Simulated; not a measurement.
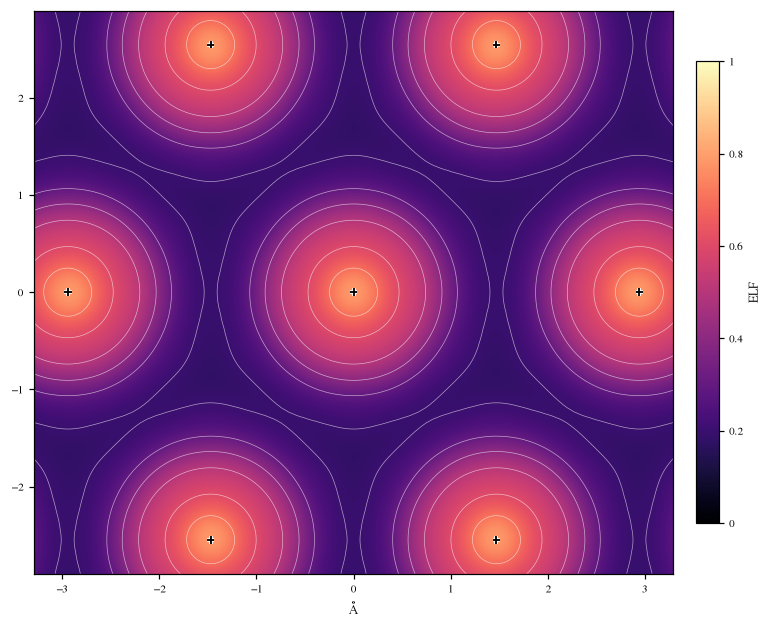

The electron localisation function on a plane through atoms (crosses mark nuclei in the plane).

Computed with DFT PBE, scalar-relativistic, plane waves, PAW.

Candidates:
A. Ti8C8O (cell with a defect), a = 6.13 Å, b = 6.13 Å, c = 6.13 Å, α = 60.00°, β = 60.00°, γ = 60.00°. Computed without spin polarisation.
B. Au, a = 5.88 Å, b = 5.88 Å, c = 5.88 Å, α = 60.00°, β = 60.00°, γ = 60.00°. Space group Fm-3m.

Question: Which candidate gave the map?

Answer: Candidate B: Au on the (010) plane of the calculation cell, which holds Au. Au–Au (2.94 Å): the ELF is about 0.20 at the midpoint: no shared electron pair shows on this line.

Time and hardware: of two timed runs behind this, the shorter took 26 s of wall time and the longer 89 s, on 2 to 4 threads of Intel Xeon Platinum 8259CL (Skylake/Cascade Lake) or Intel Xeon Platinum 8488C (Sapphire Rapids). Shared hosts; development build.
